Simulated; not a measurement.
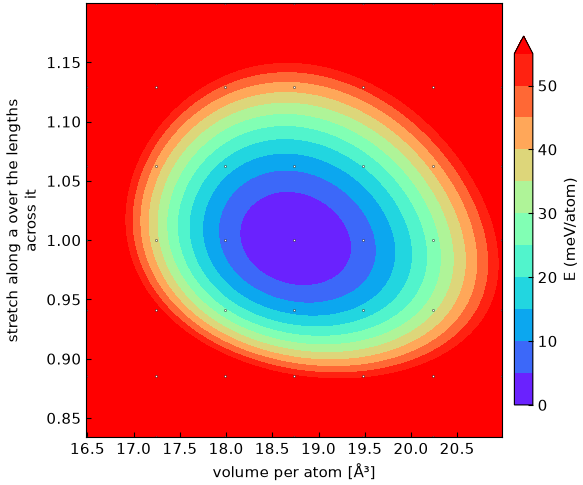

SnO (Pmn2_1, No. 31; 4 atoms in the cell). The energy is mapped over volume and the cell's shape. Coordinates scanned: (1) volume per atom; (2) stretch along a over the lengths across it, relative to the relaxed cell. Nothing is relaxed (fractional coordinates fixed). The grid has 7 × 7 points. Points are written as (first, second). All energies are given in meV/atom relative to the lowest grid point. The calculation used DFT PBE+D3(BJ), scalar-relativistic, plane waves, PAW. Settings: cutoff 520 eV, k-mesh 10×6×8 in the order of the run's cell vectors, gaussian smearing 0.05 eV, no spin polarisation.

The picture shows filled contours, dots at the grid points, one colour for all values above the top of the scale. Between grid points the surface is interpolated.

> Where is the minimum, and how stiff is the well along each coordinate?

The interpolated minimum is at volume per atom ≈ 18.74 Å³, the second coordinate ≈ 1.000. The curvatures there are about 0.11 eV/(Å³)² and 26 eV, with a cross term of about 0.25 eV/Å³ (per cell of 4 atoms). Round the minimum the two coordinates are weakly coupled (coupling 0.14 in units of the two stiffnesses).

The run behind this (4 atoms in its input) took 9.1 min of wall time on one thread of Intel Xeon 6975P-C (Granite Rapids). The command was `dft run input.yaml --threads 1 --pin off --max-ram 2048MiB --backend cpu --events-out ev --progress --plain --runs-dir out`. The host was shared with other jobs. The program was a development build.
